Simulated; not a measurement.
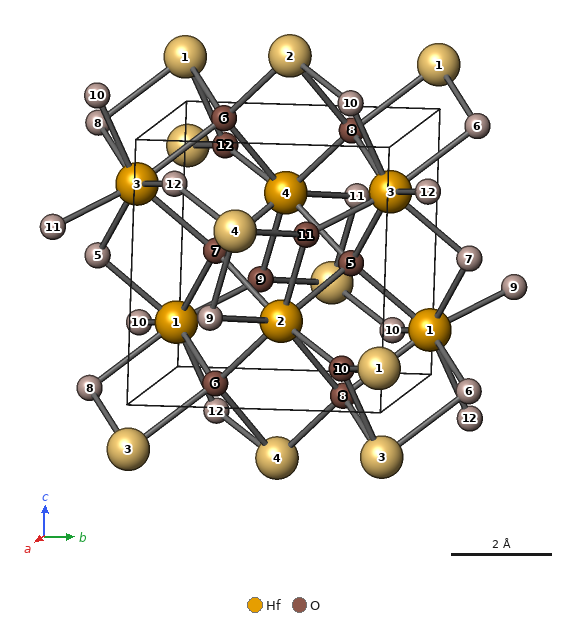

Fig. 1: The structure as given in the input (ball-and-stick view of the cell of the calculation, seen slightly off an axis; neighbours outside the cell are drawn fainter; atoms are numbered from 1 in the order of the input). An atom can appear more than once, as a periodic image.

Band-structure calculation of HfO₂ (part 1 of 2)

System: HfO₂ (12 atoms in the cell).
Method: DFT PBEsol, scalar-relativistic, plane waves, PAW, no spin polarisation.

The structure derives from an entry of the Crystallography Open Database. Figures and captions count atoms from 1; the log counts them from 0 in places.

**What the program printed**
```
scf.n_extra_bands = 30 over 76 filled bands (N_el = 152.0): the run solves 106 bands
Engine: dft, x86_64-unknown-linux-gnu
Pseudopotentials: kind: paw
Pseudopotential: Hf, paw, valence charge 26, recommended cutoff 420 eV (normal), Hf.paw
Pseudopotential: O, paw, valence charge 6, recommended cutoff 420 eV (normal), O.paw
Functional definition: PBEsol
  exchange = pbesol_x
  correlation = pbesol_c
Crystal: 12 atoms, lattice volume = 141.923 Å³
Basis set: ecut = 420 eV, 2773 PW (Γ), exchange–correlation on 72×72×72 points (8 copies of the dense FFT grid, shifted against one another)
Bands: 106, of which v1, the nominal top of the filled ones, is band 76 counted from 1 (75 counted from 0)
Symmetry: 4 space group operations
Space group: P21/c (ITA 14), of the structure as read, at distance tolerance 5.2e-5 Å
k-points: 80 of 216
Non-local potential: Hf, projectors of the file, l = 0: 3, l = 1: 2, l = 2: 2, l = 3: 3
Non-local potential: O, projectors of the file, l = 0: 2, l = 1: 2, l = 2: 1
PAW form: soft (Blöchl's): semilocal exchange-correlation on the pseudo side does not see the compensation charge
PAW frozen core: Hf, regenerated for the run's functional, and the local potential with it (the file was generated under x = pbe(κ = 0.804, μ = 0.2195149727645171), c = pbe(β = 0.06672455060314922))
PAW frozen core: O, regenerated for the run's functional, and the local potential with it (the file was generated under x = pbe(κ = 0.804, μ = 0.2195149727645171), c = pbe(β = 0.06672455060314922))
PAW one-centre angular grid: Hf, 590 points (default); XC on 64 Gauss nodes
PAW one-centre angular grid: O, 110 points (default); XC on 64 Gauss nodes
Initial density: superposition of atomic densities (neutral atoms: chi_scale 0, normalization atom), corrected by the library's trained network
Initial wavefunctions: pseudopotential atomic-orbital guess
Functional: x = pbesol(κ = 0.804, μ = 0.12345679012345678), c = pbesol(β = 0.046)
SCF iter   1: F=—  HF=-66901.147051 eV  |F-HF|=—  |Δ(HF+E_count)|=         —  Δρ=1.85e-2  dr2=4.03e-1  ethr=1.77e-3  ⟨swp⟩=5.8  Hψ=26994  notcnv=0  defer=1114
preconditioner: auto → Resta (q_TF=auto, 2.760 Å⁻¹)  ε∞=4.3  [insulator: Δε(μ)=3.725 eV  Ē_g=20.457 eV  σ=0.020 eV  W_gap=1.00  n_scr=52 (ndim 8)  ℏωp=37.4 eV  f_vac=0.081  D(μ)=0.00/eV (n_scr^D=0)  ε∞_Penn≈4.3]
SCF iter   2: F=—  HF=-66901.047595 eV  |F-HF|=—  |Δ(HF+E_count)|=   9.95e-2  Δρ=3.43e-3  dr2=7.09e-3  ethr=2.65e-4  ⟨swp⟩=2.0  Hψ=13325  notcnv=0  defer=1920
SCF iter   3: F=—  HF=-66901.046837 eV  |F-HF|=—  |Δ(HF+E_count)|=   7.58e-4  Δρ=1.48e-3  dr2=1.53e-3  ethr=4.67e-6  ⟨swp⟩=2.0  Hψ=11832  notcnv=0  defer=1920
SCF iter   4: F=—  HF=-66901.047277 eV  |F-HF|=—  |Δ(HF+E_count)|=   4.40e-4  Δρ=5.86e-4  dr2=3.26e-4  ethr=1.01e-6  ⟨swp⟩=2.9  Hψ=14392  notcnv=0  defer=1920
SCF iter   5: F=—  HF=-66901.047227 eV  |F-HF|=—  |Δ(HF+E_count)|=   5.00e-5  Δρ=1.27e-4  dr2=1.91e-5  ethr=2.14e-7  ⟨swp⟩=2.1  Hψ=12202  notcnv=0  defer=1920
SCF iter   6: F=—  HF=-66901.047221 eV  |F-HF|=—  |Δ(HF+E_count)|=   5.95e-6  Δρ=3.09e-5  dr2=1.08e-6  ethr=1.26e-8  ⟨swp⟩=2.0  Hψ=12640  notcnv=0  defer=1920
SCF iter   7: F=—  HF=-66901.047222 eV  |F-HF|=—  |Δ(HF+E_count)|=   5.62e-7  Δρ=2.41e-5  dr2=6.98e-7  ethr=6.58e-11  ⟨swp⟩=14.5  Hψ=66524  notcnv=0
SCF iter   8: F=-66901.047222 eV  HF=-66901.047222 eV  |F-HF|=6.61e-9  |Δ(HF+E_count)|=   1.06e-7  Δρ=5.65e-6  dr2=4.60e-8  ethr=6.58e-11  ⟨swp⟩=6.8  Hψ=50875  notcnv=0
SCF 1 converged in 8 iterations: F = -66901.047222 eV  dr2 = 4.60e-8
  greatest PAW one-centre occupation: 0.999 electrons in one spin orbital (limit 2), on the Hf atom at site 3 (counted from 0), in its partial waves of l = 3
NSCF: frozen V_eff on 101 k-points
NSCF: frozen V_eff on 205 k-points
SCF converged after 8 iterations
Free energy (F): -66901.047222 eV
Harris-Foulkes:  -66901.047222 eV  (|F-HF|=6.61e-9)
Internal energy: -66901.047222 eV  (E = F + TS)
E sigma→0 (E₀):  -66901.047222 eV
Fermi energy:    15.505731 eV
--- Per-component energies (eV) ---
  E_band       = -85.356654
  E_kinetic    = 3075.924732
  E_local      = -24904.960913  (includes V_loc(G=0)·N_el)
  E_nonlocal   = -4563.650938
  E_hartree    = 11355.815026
  E_xc         = -1770.785593
  E_vxc        = -1808.395445  (∫ρ·V_xc dr)
  E_paw        = -28444.538890  (= ΣΔE_a)
  E_vpaw       = 5404.068507  (= ΣTr[D̂ρ^β])
  E_aug_tail   = 0.019773  (compensation charges beyond the density's cutoff)
  E_ewald      = -21654.157087
  E_core_change = 5.286670  (= ΣΔE_core)
  E_smearing   = -0.000000  (= −TS)
  E_closure    = 0.000000  (closes the sum)
  Σ components = -66901.047222   (vs F -66901.047222, Δ=0.00e0)
--- Forces (eV/Å), atoms counted from 1 ---
  atom   1  Hf    -0.01030969     0.05382706    -0.03955967
  atom   2  Hf     0.01030969     0.05382706     0.03955967
  atom   3  Hf     0.01030969    -0.05382706     0.03955967
  atom   4  Hf    -0.01030969    -0.05382706    -0.03955967
  atom   5  O      0.08080232    -0.00103626    -0.00783863
  atom   6  O     -0.08080232    -0.00103626     0.00783863
  atom   7  O     -0.08080232     0.00103626     0.00783863
  atom   8  O      0.08080232     0.00103626    -0.00783863
  atom   9  O      0.01623456     0.02059509     0.05650743
  atom  10  O     -0.01623456     0.02059509    -0.05650743
  atom  11  O     -0.01623456    -0.02059509    -0.05650743
  atom  12  O      0.01623456    -0.02059509     0.05650743
  max |Σ_I F_I| component: 1.39e-17 eV/Å
--- Stress (GPa, compression-positive) ---
       -7.169827       0.000000      -0.415167
        0.000000      -7.095096       0.000000
       -0.415167       0.000000      -7.132999
  P = ⅓ Tr σ = -7.1326 GPa (-71.326 kbar)
--- Band table (eV; the first three rows and the last of 80) ---
  k-point 0: bands = ["-46.8690", "-46.8511", "-46.8486", "-46.8479", "-15.9281", "-15.8999", "-15.8744", "-15.7046", "-15.6398", "-15.6078", "-15.5810", "-15.5478", "-15.5209", "-15.5173", "-15.4682", "-15.4165", "-4.3877", "-3.0629", "-2.9443", "-2.8906", "-2.4675", "-2.4562", "-2.3527", "-2.2603", "3.2285", "3.2372", "3.2404", "3.2407", "3.2477", "3.2488", "3.2543", "3.2579", "3.2589", "3.2600", "3.2626", "3.2645", "3.2663", "3.2666", "3.2682", "3.2723", "3.2786", "3.2789", "3.2808", "3.2830", "3.2872", "3.2927", "3.2955", "3.3042", "3.3122", "3.3245", "3.3368", "3.3716", "8.0864", "8.1878", "8.7125", "8.9441", "9.0377", "9.3608", "10.1426", "10.4607", "10.6197", "10.7949", "10.8170", "10.9432", "11.4883", "11.6443", "11.6688", "11.7269", "11.9088", "12.4099", "12.4161", "12.5208", "12.9819", "13.0361", "13.3313", "13.5383", "17.9604", "18.4447", "18.5548", "18.9038", "19.0867", "19.2076", "19.3281", "19.6270", "19.8743", "20.0223", "20.4884", "20.6898", "20.9135", "21.3264", "21.6416", "22.1012", "22.1634", "22.6772", "23.4982", "23.6361", "24.1417", "25.4679", "25.6457", "25.7256", "26.5233", "26.8428", "27.3920", "27.6288", "27.8289", "28.0384"]
  k-point 1: bands = ["-46.8678", "-46.8521", "-46.8486", "-46.8482", "-15.9115", "-15.8740", "-15.8634", "-15.7227", "-15.6570", "-15.5990", "-15.5770", "-15.5635", "-15.5211", "-15.5099", "-15.4721", "-15.4416", "-4.2844", "-3.0353", "-2.9830", "-2.8858", "-2.5499", "-2.4394", "-2.3914", "-2.2746", "3.2280", "3.2366", "3.2385", "3.2416", "3.2458", "3.2487", "3.2567", "3.2578", "3.2593", "3.2603", "3.2625", "3.2631", "3.2643", "3.2681", "3.2687", "3.2753", "3.2771", "3.2786", "3.2813", "3.2852", "3.2861", "3.2888", "3.3006", "3.3035", "3.3124", "3.3236", "3.3346", "3.3654", "8.1707", "8.3272", "8.8932", "8.9872", "9.1585", "9.4242", "10.0307", "10.3724", "10.4423", "10.6830", "10.9435", "11.0196", "11.3237", "11.4622", "11.7429", "11.8521", "11.9224", "12.2287", "12.3102", "12.6318", "12.8446", "12.9561", "13.2332", "13.4334", "17.9945", "18.3881", "18.4504", "19.0194", "19.1812", "19.2286", "19.6236", "19.7942", "19.8045", "20.1404", "20.3688", "20.7054", "21.0988", "21.3562", "21.5510", "22.1392", "22.1644", "22.7117", "23.3273", "23.6575", "24.0509", "24.8995", "25.7461", "25.8356", "26.7389", "26.8821", "27.4277", "27.6366", "27.7018", "28.3816"]
  k-point 2: bands = ["-46.8644", "-46.8552", "-46.8486", "-46.8485", "-15.8650", "-15.8347", "-15.8078", "-15.7516", "-15.7171", "-15.6090", "-15.5695", "-15.5646", "-15.5289", "-15.5022", "-15.4936", "-15.4820", "-3.9990", "-3.2093", "-2.9649", "-2.8783", "-2.5730", "-2.4748", "-2.4585", "-2.3285", "3.2270", "3.2309", "3.2420", "3.2436", "3.2440", "3.2499", "3.2532", "3.2563", "3.2591", "3.2605", "3.2623", "3.2646", "3.2667", "3.2669", "3.2694", "3.2740", "3.2747", "3.2799", "3.2800", "3.2803", "3.2908", "3.2944", "3.3057", "3.3076", "3.3137", "3.3207", "3.3292", "3.3490", "8.4276", "8.7215", "9.0236", "9.1961", "9.5561", "9.7118", "9.7134", "9.9762", "10.1155", "10.7201", "10.9370", "11.0262", "11.1913", "11.3203", "11.5551", "11.6970", "12.0111", "12.1276", "12.2098", "12.5575", "12.7745", "12.9257", "12.9902", "13.1928", "18.0685", "18.2464", "18.5019", "18.8126", "19.3279", "19.4690", "19.9210", "19.9728", "20.1629", "20.2230", "20.3957", "20.7841", "21.1633", "21.4359", "21.7284", "22.1399", "22.1677", "22.7880", "22.9091", "23.5560", "23.9001", "24.0324", "25.8999", "26.5219", "26.6379", "26.9638", "27.2799", "27.4985", "27.8777", "28.8682"]
```

Time and hardware: the PBEsol single point behind this (12 atoms in its input) took 2.2 min of wall time on 4 threads of Intel Xeon at 2.5 GHz (Skylake/Cascade Lake), with a peak memory of 2 GiB. The command was `dft run input.yaml --threads 4 --pin off --max-ram 10240MiB --backend cpu --events-out ev --progress --plain --runs-dir out`. The host was shared with other jobs. The program was a development build.
